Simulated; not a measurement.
# Two runs on Ga2AsP

System: Ga2AsP (R3m, 4 atoms in the cell).
Method of run 1: DFT PBEsol, scalar-relativistic, plane waves, PAW, no spin polarisation.

The structure derives from a Materials Project entry. Text and figures count atoms from 1; the logs count them from 0 in places.

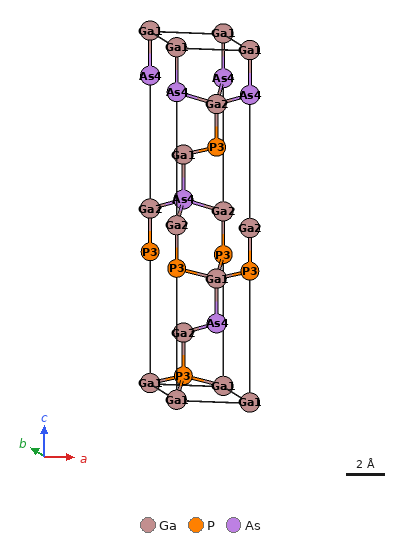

**Figure 1.** The input geometry (ball-and-stick view of the cell 3 times as large as that of the calculation, set on its symmetry axes, seen slightly off an axis; atoms are numbered from 1 in the order of the input). An atom can appear more than once, as a periodic image. Near neighbours in the periodic cell (some may lie outside the picture): Ga has 1 As at 2.45 Å and 3 P at 2.39 Å; Ga has 3 As at 2.42 Å and 1 P at 2.36 Å; P has 4 Ga at 2.36 to 2.39 Å; As has 4 Ga at 2.42 to 2.45 Å.

### Input file, run 1
```yaml
crystal:
  lattice:
    - [1.965109438, 1.134556463, 6.4172648725]
    - [-1.965109438, 1.134556463, 6.4172648725]
    - [0.0, -2.2691129261, 6.4172648725]
  atoms:
    - { symbol: Ga, position: [0.9975557, 0.9975557, 0.9975557] }
    - { symbol: Ga, position: [0.50249104, 0.50249104, 0.50249104] }
    - { symbol: P, position: [0.62501978, 0.62501978, 0.62501978] }
    - { symbol: As, position: [0.12493347, 0.12493347, 0.12493347] }
basis:
  ecutwfc: 420
kpoints:
  mp_grid: { grid: [12, 12, 12] }
hamiltonian:
  xc: pbesol
scf:
  occupations: { method: gaussian, width: 0.02 }
output:
  forces: true
  stress: true
  eigenvalues: true
relax:
  adjacent_minimum: "off"
  f_tol: 0.01
  max_steps: 60
  cell: { stress_tol: 0.05 }
```

Command:
```bash
dft run input.yaml --threads 1 --pin off --max-ram 2560MiB --backend cpu --events-out ev --progress --plain --runs-dir out
```

Hardware: 1 thread of Intel Xeon @ 2.90GHz (Ice Lake), 192 GiB of memory available, shared host.

### Output, shortened to warnings, some set-up lines, iterations and results (run 1)
```
Basis set: ecut = 420 eV, 1701 PW (Γ), FFT grids on a1−a3, a2−a3, a3, exchange–correlation on 54×54×96 points (8 copies of the dense FFT grid, shifted against one another)
Symmetry: 6 space group operations
k-points: 189 of 1728 (time reversal used)
Initial density: superposition of atomic densities (neutral atoms: chi_scale 0, normalization atom), corrected by the library's trained network
[...]
SCF iter   1: F=—  HF=-13040.887701 eV  |F-HF|=—  |Δ(HF+E_count)|=         —  Δρ=4.10e-3  dr2=2.52e-2  ethr=1.77e-3  ⟨swp⟩=6.9  Hψ=23737  notcnv=0
SCF iter   2: F=—  HF=-13040.878876 eV  |F-HF|=—  |Δ(HF+E_count)|=   8.83e-3  Δρ=2.02e-3  dr2=5.13e-3  ethr=5.47e-5  ⟨swp⟩=2.9  Hψ=8972  notcnv=0  defer=189
SCF iter   3: F=—  HF=-13040.878165 eV  |F-HF|=—  |Δ(HF+E_count)|=   7.11e-4  Δρ=7.35e-4  dr2=5.32e-4  ethr=1.12e-5  ⟨swp⟩=2.1  Hψ=9275  notcnv=0  defer=189
SCF iter   4: F=—  HF=-13040.878045 eV  |F-HF|=—  |Δ(HF+E_count)|=   1.19e-4  Δρ=3.25e-4  dr2=1.58e-4  ethr=1.16e-6  ⟨swp⟩=2.0  Hψ=8795  notcnv=0  defer=189
SCF iter   5: F=—  HF=-13040.878073 eV  |F-HF|=—  |Δ(HF+E_count)|=   2.76e-5  Δρ=1.10e-4  dr2=1.49e-5  ethr=3.43e-7  ⟨swp⟩=2.0  Hψ=8505  notcnv=0  defer=189
[... 20 lines ...]
SCF iter   3: F=—  HF=-13040.878752 eV  |F-HF|=—  |Δ(HF+E_count)|=   3.50e-9  Δρ=1.55e-6  dr2=1.17e-9  ethr=1.20e-11  ⟨swp⟩=2.0  Hψ=9738  notcnv=0
SCF iter   4: F=—  HF=-13040.878752 eV  |F-HF|=—  |Δ(HF+E_count)|=  1.82e-11  Δρ=3.72e-7  dr2=1.07e-10  ethr=2.54e-12  ⟨swp⟩=2.0  Hψ=9736  notcnv=0
SCF iter   5: F=-13040.878752 eV  HF=-13040.878752 eV  |F-HF|=2.91e-11  |Δ(HF+E_count)|=  7.64e-11  Δρ=1.63e-7  dr2=2.78e-11  ethr=1.00e-12  ⟨swp⟩=5.8  Hψ=21457  notcnv=0
SCF 4 converged in 5 iterations: F = -13040.878752 eV  dr2 = 2.78e-11
relax step   4: F+E_penalty+E_count = -13040.87875213 eV  Δ(F+E_penalty+E_count) = +1.008e-4 eV  max|allowed force component| = 1.119e-3 eV/Å  Δτ_max = 0.0000 Å  P = +0.004 …
basis re-selected at this cell: Δ(F+E_penalty+E_count) = +1.008e-4 eV, ΔP = -0.000 GPa vs the last step (what re-selecting the basis moved, of the pressure what is left beyond the Pulay correction that the steps carried, after the strain that the cell walked since its last selection, with what the …
SCF converged after 5 iterations
Free energy (F): -13040.878752 eV
Harris-Foulkes:  -13040.878752 eV  (|F-HF|=2.91e-11)
Internal energy: -13040.878752 eV  (E = F + TS)
E sigma→0 (E₀):  -13040.878752 eV
Fermi energy:    8.159701 eV
--- Per-component energies (eV) ---
  E_band       = -376.999827
  E_kinetic    = 405.544788
  E_local      = -6379.000886  (includes V_loc(G=0)·N_el)
  E_nonlocal   = 217.730753
  E_hartree    = 3117.343904
  E_xc         = -276.944903
  E_vxc        = -256.491386  (∫ρ·V_xc dr)
  E_paw        = -6246.393527  (= ΣΔE_a)
  E_vpaw       = -599.470615  (= ΣTr[D̂ρ^β])
  E_aug_tail   = -0.000226  (compensation charges beyond the density's cutoff)
  E_ewald      = -3881.897136
  E_core_change = 2.738480  (= ΣΔE_core)
  E_smearing   = -0.000000  (= −TS)
  E_closure    = -0.000000  (closes the sum)
  Σ components = -13040.878752   (vs F -13040.878752, Δ=0.00e0)
--- Forces (eV/Å), atoms counted from 1 ---
  atom   1  Ga     0.00000000    -0.00000000     0.00025665
  atom   2  Ga     0.00000000    -0.00000000     0.00009222
  atom   3  P      0.00000000    -0.00000000     0.00077044
  atom   4  As     0.00000000     0.00000000    -0.00111937
  max |Σ_I F_I| component: 5.49e-8 eV/Å
--- Stress (GPa, compression-positive) ---
        0.000012       0.000000       0.000000
        0.000000       0.000012      -0.000000
        0.000000      -0.000000       0.011419
  P = ⅓ Tr σ = 0.0038 GPa (0.038 kbar)
--- Relaxed structure (3 steps of the walk, 3 accepted, 1 SCFs on fresh bases) ---
  F+E_penalty+E_count = -13040.87875213 eV   max|allowed force component| = 1.119e-3 eV/Å   (the final SCF, on the basis selected at the relaxed cell)
  cell:  # Å, volume = 85.3780 Å³
    - [1.961079806419881, 1.1322299541222134, 6.40862770291834]
    - [-1.961079806419881, 1.1322299541222134, 6.40862770291834]
    - [-8.113594489258272e-35, -2.264459908294359, 6.408627702909517]
  atoms:
    - { symbol: Ga, position: [0.9975033829581255, 0.9975033829581255, 0.9975033829581256] }
[...]
```

The input of run 2 differs as follows (lines with − go, lines with + come):
```diff
+  dispersion: d3bj
```

How does run 2 compare with run 1?

The total energies belong to different models, so their difference says nothing on which is more stable or more accurate. The gap on the mesh goes from 0.96 to 1.12 eV. The volume per atom goes from 21.34 to 20.75 Å³. The SCF takes 26 iterations over all geometry steps against 22.

### Output, shortened to warnings, some set-up lines, iterations and results (run 2)
```
Basis set: ecut = 420 eV, 1701 PW (Γ), FFT grids on a1−a3, a2−a3, a3, exchange–correlation on 54×54×96 points (8 copies of the dense FFT grid, shifted against one another)
Symmetry: 6 space group operations
k-points: 189 of 1728 (time reversal used)
Initial density: superposition of atomic densities (neutral atoms: chi_scale 0, normalization atom), corrected by the library's trained network
[...]
SCF iter   1: F=—  HF=-13042.046647 eV  |F-HF|=—  |Δ(HF+E_count)|=         —  Δρ=4.10e-3  dr2=2.52e-2  ethr=1.77e-3  ⟨swp⟩=6.9  Hψ=23737  notcnv=0
SCF iter   2: F=—  HF=-13042.037821 eV  |F-HF|=—  |Δ(HF+E_count)|=   8.83e-3  Δρ=2.02e-3  dr2=5.13e-3  ethr=5.47e-5  ⟨swp⟩=2.9  Hψ=8972  notcnv=0  defer=189
SCF iter   3: F=—  HF=-13042.037110 eV  |F-HF|=—  |Δ(HF+E_count)|=   7.11e-4  Δρ=7.35e-4  dr2=5.32e-4  ethr=1.12e-5  ⟨swp⟩=2.1  Hψ=9275  notcnv=0  defer=189
SCF iter   4: F=—  HF=-13042.036991 eV  |F-HF|=—  |Δ(HF+E_count)|=   1.19e-4  Δρ=3.25e-4  dr2=1.58e-4  ethr=1.16e-6  ⟨swp⟩=2.0  Hψ=8795  notcnv=0  defer=189
SCF iter   5: F=—  HF=-13042.037019 eV  |F-HF|=—  |Δ(HF+E_count)|=   2.76e-5  Δρ=1.10e-4  dr2=1.49e-5  ethr=3.43e-7  ⟨swp⟩=2.0  Hψ=8505  notcnv=0  defer=189
[... 24 lines ...]
SCF iter   5: F=—  HF=-13042.060243 eV  |F-HF|=—  |Δ(HF+E_count)|=   2.08e-9  Δρ=9.01e-7  dr2=7.91e-10  ethr=6.23e-12  ⟨swp⟩=2.0  Hψ=9734  notcnv=0
SCF iter   6: F=—  HF=-13042.060243 eV  |F-HF|=—  |Δ(HF+E_count)|=   1.06e-9  Δρ=2.68e-7  dr2=9.08e-11  ethr=1.72e-12  ⟨swp⟩=2.0  Hψ=9735  notcnv=0
SCF iter   7: F=-13042.060243 eV  HF=-13042.060243 eV  |F-HF|=1.82e-12  |Δ(HF+E_count)|=  7.82e-11  Δρ=8.94e-8  dr2=6.17e-12  ethr=1.00e-12  ⟨swp⟩=5.7  Hψ=22259  notcnv=0
SCF 4 converged in 7 iterations: F = -13042.060243 eV  dr2 = 6.17e-12
relax step   4: F+E_penalty+E_count = -13042.06024299 eV  Δ(F+E_penalty+E_count) = +6.101e-4 eV  max|allowed force component| = 7.677e-3 eV/Å  Δτ_max = 0.0000 Å  P = +0.036 …
basis re-selected at this cell: Δ(F+E_penalty+E_count) = +6.101e-4 eV, ΔP = -0.002 GPa vs the last step (what re-selecting the basis moved, of the pressure what is left beyond the Pulay correction that the steps carried, after the strain that the cell walked since its last selection, with what the …
SCF converged after 7 iterations
Free energy (F): -13042.060243 eV
Harris-Foulkes:  -13042.060243 eV  (|F-HF|=1.82e-12)
Internal energy: -13042.060243 eV  (E = F + TS)
E sigma→0 (E₀):  -13042.060243 eV
Fermi energy:    8.628593 eV
--- Per-component energies (eV) ---
  E_band       = -362.376339
  E_kinetic    = 407.279791
  E_local      = -6319.209615  (includes V_loc(G=0)·N_el)
  E_nonlocal   = 217.695286
  E_hartree    = 3094.172149
  E_xc         = -277.884747
  E_vxc        = -257.711866  (∫ρ·V_xc dr)
  E_paw        = -6246.037818  (= ΣΔE_a)
  E_vpaw       = -598.774003  (= ΣTr[D̂ρ^β])
  E_aug_tail   = -0.000214  (compensation charges beyond the density's cutoff)
  E_ewald      = -3919.615125
  E_disp       = -1.198431  (pairwise vdW)
  E_core_change = 2.738480  (= ΣΔE_core)
  E_smearing   = -0.000000  (= −TS)
  E_closure    = -0.000000  (closes the sum)
  Σ components = -13042.060243   (vs F -13042.060243, Δ=0.00e0)
--- Forces (eV/Å), atoms counted from 1 ---
  atom   1  Ga     0.00000000    -0.00000000     0.00767713
  atom   2  Ga     0.00000000     0.00000000    -0.00659879
  atom   3  P     -0.00000000    -0.00000000     0.00311422
  atom   4  As    -0.00000000     0.00000000    -0.00419269
  max |Σ_I F_I| component: 1.23e-7 eV/Å
--- Stress (GPa, compression-positive) ---
        0.031719       0.000000       0.000000
        0.000000       0.031719      -0.000000
        0.000000      -0.000000       0.043069
  P = ⅓ Tr σ = 0.0355 GPa (0.355 kbar)
--- Relaxed structure (3 steps of the walk, 3 accepted, 1 SCFs on fresh bases) ---
  F+E_penalty+E_count = -13042.06024299 eV   max|allowed force component| = 7.677e-3 eV/Å   (the final SCF, on the basis selected at the relaxed cell)
  cell:  # Å, volume = 82.9857 Å³
    - [1.9425536156762866, 1.121533852909497, 6.348436995170887]
    - [-1.9425536156762866, 1.121533852909497, 6.348436995170887]
    - [2.5746162495918467e-34, -2.2430677058684574, 6.348436995162149]
  atoms:
    - { symbol: Ga, position: [0.9974306275424794, 0.9974306275424794, 0.9974306275424792] }
[...]
```

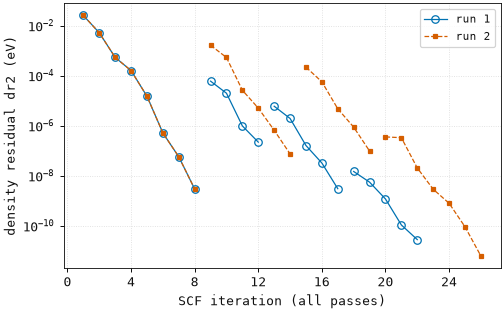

**Figure 2.** Convergence of the two runs: density residual dr2 against the SCF iteration. A break in a curve parts two SCF passes. Run 1 takes 22 iterations in all, and run 2 takes 26.

### The two runs side by side

| quantity | run 1 | run 2 |
| --- | --- | --- |
| outcome | converged | converged |
| free energy per atom (eV) | −3260.2197 | −3260.5151 |
| gap on the mesh (eV) | 0.96 | 1.12 |
| pressure (GPa) | 0.00 | 0.04 |
| volume per atom (Å³) | 21.34 | 20.75 |
| largest force (eV/Å) | 0.001 | 0.008 |
| SCF iterations | 22 | 26 |
| irreducible k-points | 189 | 189 |
| wall time (shared host) | 2.6 min | 2.8 min |
